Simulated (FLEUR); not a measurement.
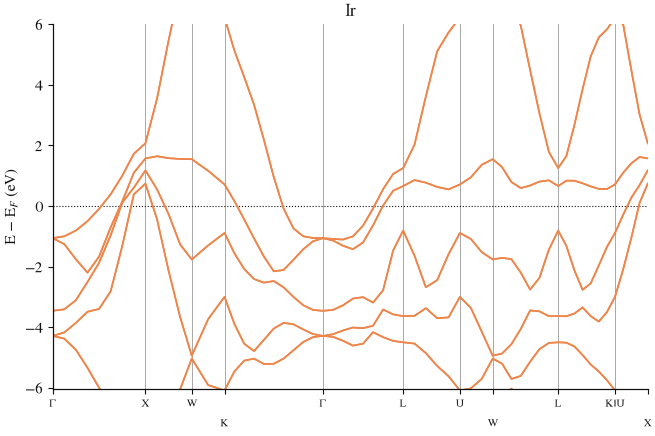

Band structure. Energies are counted from the Fermi level. The path has few k points, so lines between them are rough.

### Which Bravais lattice do the labels of the path belong to?

A face-centred cubic lattice: the path Γ–X–W–K–Γ–L–U–W–L–K|U–X runs through the special points of its Brillouin zone.

Calculation on fcc Ir, space group Fm-3m, 1 atom in the primitive cell; cubic a = 3.831 Å.

FLEUR MaX-R8.1 (later development tree); PBEsol, all-electron, spin-orbit coupling, no magnetisation, 9×9×9 k mesh, Fermi-Dirac smearing of 0.05 eV.

### Is there a gap at the Fermi level?

A metal: bands cross the Fermi level along this path.

### Which levels at W lie nearest to the Fermi level?

At W the nearest levels lie 1.77 eV below and 1.54 eV above the Fermi level.

The k mesh is thin for a metal, so its Fermi level is uncertain. Bands are joined in order of energy, so crossings between the computed points show as kinks or gaps.

Time and hardware: the PBEsol band structure with spin-orbit coupling behind this needed 3.9 min of wall time on one thread of Arm Neoverse V2. The command was `inpgen -f crystal.txt -profile fastHighL; fleur_MPI; fleur_MPI (bands)`. The host was shared with other jobs, which can slow a run.
